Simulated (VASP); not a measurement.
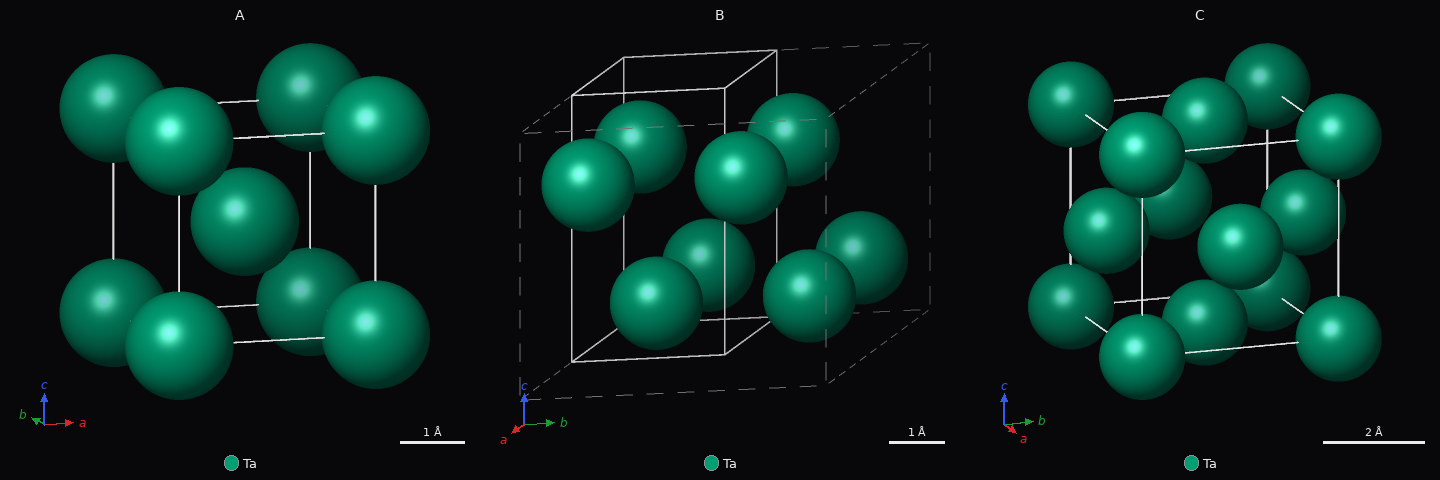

Three structures of Ta, each relaxed (cell and atoms) at zero pressure; conventional cells in solid outline, small ones repeated, each panel with its own scale. Alike in all runs: VASP 6.6.1; functional PBEsol; VASP's PAW PBE potentials, release 64 (Ta_pv); cutoff 300 eV; occupations gaussian, width 0.1 eV; no spin polarisation; no spin-orbit coupling.

**Name the structure in each panel.**

A: body-centred cubic (W type), Im-3m; B: hexagonal close-packed (Mg type), P6₃/mmc; C: face-centred cubic (Cu type), Fm-3m.

**Rank them by energy, lowest first.**

A, then C (+269 meV/atom) and B (+298 meV/atom), static energies at zero smearing.

**Collect the results in a table.**

| panel | space group | E − E(lowest) (meV/atom) | volume (Å³/atom) |
| --- | --- | --- | --- |
| A | Im-3m | 0 | 17.6 |
| C | Fm-3m | 269 | 18.2 |
| B | P6₃/mmc | 298 | 18.1 |

The starts are database entries or structure types tried for this composition, and the most stable form need not be among them.

Caveat: spin-orbit coupling is left out, which matters for Ta, if less for volumes and forces than for levels.

Cost: 3 timed runs behind this (PBEsol cell relaxation) needed 13 s to 2.3 min of wall time each, on one MPI rank of Intel Xeon 6975P-C (Granite Rapids) or Intel Xeon Platinum 8559C (Emerald Rapids). Launch command: `mpirun -np 1 vasp_std > vasp.out`. The hosts were shared with other jobs, which can slow a run.
